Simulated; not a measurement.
# Single-point calculation, with input and output: ZrSiO4

The run: single-point calculation of ZrSiO4 (I4₁/amd, 12 atoms in the cell). Method and program: DFT PBE, scalar-relativistic, plane waves, PAW, no spin polarisation.

The structure derives from a Materials Project entry. Figures and captions count atoms from 1; the log counts them from 0 in places.

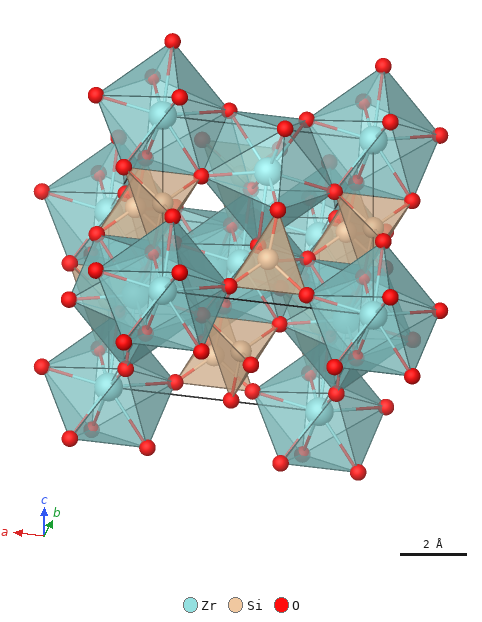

*The structure (polyhedral view of the cell 2 times as large as that of the calculation, set on its symmetry axes, seen at an oblique angle; polyhedra are completed across the faces of the cell). An atom can appear more than once, as a periodic image.*

Input
```yaml
crystal:
  lattice:
    - [-3.3099207021, 3.3099207021, 2.9976661022]
    - [3.3099207021, -3.3099207021, 2.9976661022]
    - [3.3099207021, 3.3099207021, -2.9976661022]
  atoms:
    - { symbol: Zr, position: [0.0, 0.0, 0.0] }
    - { symbol: Zr, position: [0.75, 0.25, 0.5] }
    - { symbol: Si, position: [0.5, 0.5, 0.0] }
    - { symbol: Si, position: [0.25, 0.75, 0.5] }
    - { symbol: O, position: [0.13667733, 0.32070008, 0.81597725] }
    - { symbol: O, position: [0.07070008, 0.75472283, 0.68402275] }
    - { symbol: O, position: [0.07070008, 0.38667733, 0.31597725] }
    - { symbol: O, position: [0.50472283, 0.32070008, 0.18402275] }
    - { symbol: O, position: [0.67929992, 0.49527717, 0.81597725] }
    - { symbol: O, position: [0.61332267, 0.92929992, 0.68402275] }
    - { symbol: O, position: [0.24527717, 0.92929992, 0.31597725] }
    - { symbol: O, position: [0.67929992, 0.86332267, 0.18402275] }
basis:
  ecutwfc: 420
kpoints:
  mp_grid: { grid: [4, 4, 4] }
hamiltonian:
  xc: pbe
scf:
  occupations: { method: gaussian, width: 0.1 }
output:
  forces: true
  stress: true
  eigenvalues: true
```

Launched with:
```bash
dft run input.yaml --threads 4 --pin off --max-ram 10240MiB --backend cpu --events-out ev --progress --plain --runs-dir out
```

What the program printed
```
Engine: dft, x86_64-unknown-linux-gnu
Pseudopotentials: kind: paw
Pseudopotential: Zr, paw, valence charge 12, recommended cutoff 420 eV (normal), Zr.paw
Pseudopotential: Si, paw, valence charge 4, recommended cutoff 420 eV (normal), Si.paw
Pseudopotential: O, paw, valence charge 6, recommended cutoff 420 eV (normal), O.paw
Functional definition: PBE
  parameter kappa = 0.804
  parameter beta = 0.06672455060314922
  exchange = pbe_x(kappa = kappa, mu = beta*pi^2/3)
  correlation = pbe_c(beta = beta)
Crystal: 12 atoms, lattice volume = 131.365 Å³
Basis set: ecut = 420 eV, 2547 PW (Γ), exchange–correlation on 80×80×80 points (8 copies of the dense FFT grid, shifted against one another)
Bands: 52, of which v1, the nominal top of the filled ones, is band 40 counted from 1 (39 counted from 0)
Symmetry: 16 space group operations
Space group: I41/amd (ITA 141), of the structure as read, at distance tolerance 5.1e-5 Å
k-points: 13 of 64
Non-local potential: Zr, projectors of the file, l = 0: 3, l = 1: 2, l = 2: 2, l = 3: 2
Non-local potential: Si, projectors of the file, l = 0: 2, l = 1: 2, l = 2: 2
Non-local potential: O, projectors of the file, l = 0: 2, l = 1: 2, l = 2: 1
PAW form: soft (Blöchl's): semilocal exchange-correlation on the pseudo side does not see the compensation charge
PAW one-centre angular grid: Zr, 590 points (default); XC on 64 Gauss nodes
PAW one-centre angular grid: Si, 110 points (default); XC on 64 Gauss nodes
PAW one-centre angular grid: O, 110 points (default); XC on 64 Gauss nodes
Initial density: superposition of atomic densities (neutral atoms: chi_scale 0, normalization atom), corrected by the library's trained network
Initial wavefunctions: pseudopotential atomic-orbital guess
Functional: x = pbe(κ = 0.804, μ = 0.2195149727645171), c = pbe(β = 0.06672455060314922)
SCF iter   1: F=—  HF=-14196.389027 eV  |F-HF|=—  |Δ(HF+E_count)|=         —  Δρ=2.50e-3  dr2=2.80e-3  ethr=1.77e-3  ⟨swp⟩=6.8  Hψ=2833  notcnv=0
preconditioner: auto → Resta (q_TF=auto, 2.512 Å⁻¹)  ε∞=4.0  [insulator: Δε(μ)=4.702 eV  Ē_g=16.267 eV  σ=0.100 eV  W_gap=1.00  n_scr=42 (ndim 8)  ℏωp=28.2 eV  f_vac=0.006  D(μ)=0.00/eV (n_scr^D=0)  ε∞_Penn≈4.0]
SCF iter   2: F=—  HF=-14196.389967 eV  |F-HF|=—  |Δ(HF+E_count)|=   9.39e-4  Δρ=1.38e-3  dr2=6.20e-4  ethr=3.50e-6  ⟨swp⟩=2.0  Hψ=1300  notcnv=0
SCF iter   3: F=—  HF=-14196.390840 eV  |F-HF|=—  |Δ(HF+E_count)|=   8.73e-4  Δρ=4.75e-4  dr2=6.86e-5  ethr=7.75e-7  ⟨swp⟩=2.1  Hψ=1018  notcnv=0
automatic band count: iteration 3 solves 49 bands in place of 52: the levels show a gap, and the empty bands left out lie too high to hold charge; the band table lists the bands solved (type scf.n_extra_bands for more)
SCF iter   4: F=—  HF=-14196.391043 eV  |F-HF|=—  |Δ(HF+E_count)|=   2.03e-4  Δρ=9.87e-5  dr2=1.32e-5  ethr=8.58e-8  ⟨swp⟩=2.0  Hψ=1124  notcnv=0
SCF iter   5: F=—  HF=-14196.391044 eV  |F-HF|=—  |Δ(HF+E_count)|=   1.47e-6  Δρ=4.41e-5  dr2=3.05e-6  ethr=1.65e-8  ⟨swp⟩=2.0  Hψ=966  notcnv=0
SCF iter   6: F=-14196.391044 eV  HF=-14196.391044 eV  |F-HF|=3.65e-8  |Δ(HF+E_count)|=   3.69e-7  Δρ=6.78e-6  dr2=6.55e-8  ethr=1.25e-10  ⟨swp⟩=6.8  Hψ=2945  notcnv=0
SCF 1 converged in 6 iterations: F = -14196.391044 eV  dr2 = 6.55e-8
  greatest PAW one-centre occupation: 0.995 electrons in one spin orbital (limit 2), on the Zr atom at site 1 (counted from 0), in its partial waves of l = 0
```

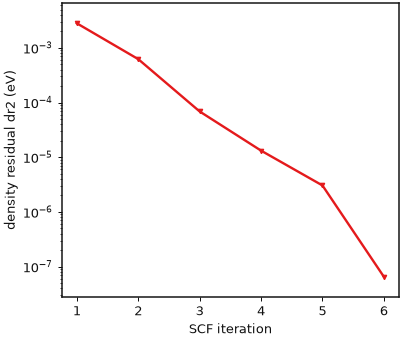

*Convergence of the self-consistent field: density residual dr2 against the SCF iteration.*

The residual falls at every step.

```
SCF converged after 6 iterations
Free energy (F): -14196.391044 eV
Harris-Foulkes:  -14196.391044 eV  (|F-HF|=3.65e-8)
Internal energy: -14196.391044 eV  (E = F + TS)
E sigma→0 (E₀):  -14196.391044 eV
Fermi energy:    10.382824 eV
--- Per-component energies (eV) ---
  E_band       = -270.329029
  E_kinetic    = 2180.319885
  E_local      = -4307.246047  (includes V_loc(G=0)·N_el)
  E_nonlocal   = 583.457244
  E_hartree    = 1483.394518
  E_xc         = -1033.453775
  E_vxc        = -1241.134913  (∫ρ·V_xc dr)
  E_paw        = -8199.729015  (= ΣΔE_a)
  E_vpaw       = -452.527431  (= ΣTr[D̂ρ^β])
  E_aug_tail   = 0.020031  (compensation charges beyond the density's cutoff)
  E_ewald      = -4903.153884
  E_smearing   = -0.000000  (= −TS)
  E_closure    = -0.000000  (closes the sum)
  Σ components = -14196.391044   (vs F -14196.391044, Δ=0.00e0)
--- Forces (eV/Å), atoms counted from 1 ---
  atom   1  Zr     0.00000000    -0.00000000     0.00000000
  atom   2  Zr     0.00000000     0.00000000     0.00000000
  atom   3  Si    -0.00000000     0.00000000     0.00000000
  atom   4  Si    -0.00000000     0.00000000     0.00000000
  atom   5  O      0.00000000    -0.24663683    -0.19289626
  atom   6  O      0.24663683     0.00000000    -0.19289626
  atom   7  O     -0.24663683     0.00000000    -0.19289626
  atom   8  O      0.00000000     0.24663683    -0.19289626
  atom   9  O     -0.24663683     0.00000000     0.19289626
  atom  10  O      0.00000000     0.24663683     0.19289626
  atom  11  O      0.00000000    -0.24663683     0.19289626
  atom  12  O      0.24663683     0.00000000     0.19289626
  max |Σ_I F_I| component: 3.12e-17 eV/Å
--- Stress (GPa, compression-positive) ---
        5.116798       0.000000      -0.000000
        0.000000       5.116798       0.000000
       -0.000000      -0.000000       5.264436
  P = ⅓ Tr σ = 5.1660 GPa (51.660 kbar)
--- Band table (eV; the first three rows and the last of 13) ---
  k-point 0: bands = ["-39.6087", "-39.5811", "-17.8755", "-17.8755", "-17.7536", "-17.7081", "-17.5977", "-17.5977", "-10.9605", "-10.0907", "-9.2045", "-9.0186", "-8.6542", "-8.6542", "-8.4750", "-8.4750", "0.6555", "2.2045", "2.3108", "2.8173", "2.8173", "3.4609", "3.9683", "4.0137", "4.9283", "4.9556", "4.9556", "5.1000", "5.6075", "5.6075", "6.4562", "6.4562", "7.1885", "7.1885", "7.2259", "7.3558", "7.4692", "7.4714", "7.4714", "8.0238", "12.9530", "13.3128", "13.3963", "13.3963", "14.2244", "14.4073", "14.5169", "14.6783", "14.6783"]
  k-point 1: bands = ["-39.6047", "-39.5851", "-17.8886", "-17.8402", "-17.7747", "-17.6928", "-17.6447", "-17.5780", "-10.7473", "-10.1003", "-9.1010", "-8.9774", "-8.7683", "-8.7206", "-8.6760", "-8.5846", "1.0980", "2.4453", "2.6823", "2.7906", "2.8348", "3.9222", "4.0661", "4.2786", "4.2853", "4.3745", "5.0281", "5.2238", "5.4500", "5.7119", "6.3112", "6.6272", "6.8781", "6.9850", "7.0440", "7.1632", "7.1657", "7.2845", "7.4397", "7.7820", "12.8350", "13.0050", "13.3993", "13.4152", "14.2307", "14.2928", "14.6932", "14.9502", "15.2402"]
  k-point 2: bands = ["-39.5949", "-39.5949", "-17.8593", "-17.8593", "-17.7482", "-17.7482", "-17.6074", "-17.6074", "-10.3085", "-10.3085", "-8.8917", "-8.8917", "-8.8714", "-8.8714", "-8.8360", "-8.8360", "2.0489", "2.0489", "3.2131", "3.2131", "3.3560", "3.3560", "3.6758", "3.6758", "4.6270", "4.6270", "5.2534", "5.2534", "5.5224", "5.5224", "6.0703", "6.0703", "6.7224", "6.7224", "7.0367", "7.0367", "7.0945", "7.0945", "7.4215", "7.4215", "12.7692", "12.7692", "13.7313", "13.7313", "13.7567", "13.7567", "15.0912", "15.0912", "16.5022"]
  k-point 12: bands = ["-39.5949", "-39.5949", "-17.8964", "-17.8964", "-17.7337", "-17.7337", "-17.5808", "-17.5808", "-10.4918", "-10.4918", "-9.1638", "-9.1638", "-8.5767", "-8.5767", "-8.5627", "-8.5627", "1.2229", "1.2229", "3.0826", "3.0826", "3.2965", "3.2965", "4.4210", "4.4210", "4.9500", "4.9500", "5.1763", "5.1763", "6.1523", "6.1523", "6.2521", "6.2521", "6.4885", "6.4885", "6.6779", "6.6779", "6.9163", "6.9163", "7.2517", "7.2517", "13.4626", "13.4626", "13.8202", "13.8202", "13.8933", "13.8933", "14.6562", "14.6562", "15.4900"]
```

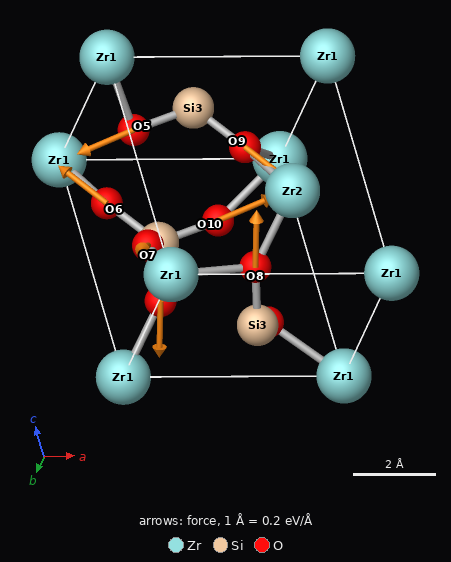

*Forces on the atoms as orange arrows (ball-and-stick view of the cell of the calculation, seen at an oblique angle; atoms are numbered from 1 in the order of the input).*

The largest act on all 8 O atoms (0.31 eV/Å). The geometry is not a stationary point of this energy.

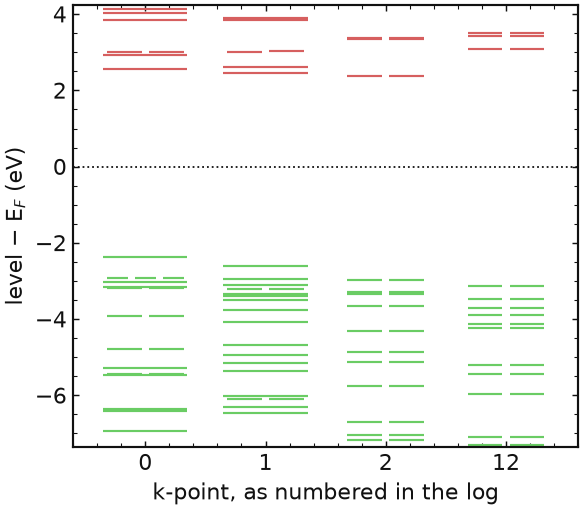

*Kohn–Sham levels near the Fermi level (dotted) at the few k-points that the log prints; levels within 0.02 eV of each other stand side by side.*

Among these points the highest filled and lowest empty levels are 4.75 eV apart; the gap on the full mesh, 4.72 eV, has an edge at a point that isn't printed.

Key numbers

| quantity | value |
| --- | --- |
| outcome | converged |
| space group (tolerance 0.01 Å) | I4₁/amd (141) |
| electrons treated | 80 |
| free energy | −14196.3910 eV |
| Fermi energy | 10.383 eV |
| gap on the k-point mesh | 4.72 eV |
| pressure | 5.17 GPa |
| largest force (length of the vector) | 0.313 eV/Å |
| hardware | 4 threads of Intel Xeon (Sapphire Rapids), 64 GiB of memory available, shared host |
| wall time | 1.4 s (CPU time 4.7 s) |
| peak memory | 0.58 GiB |

Remarks

The cell is under a pressure of 5.2 GPa at this level, so it is not at its equilibrium volume.
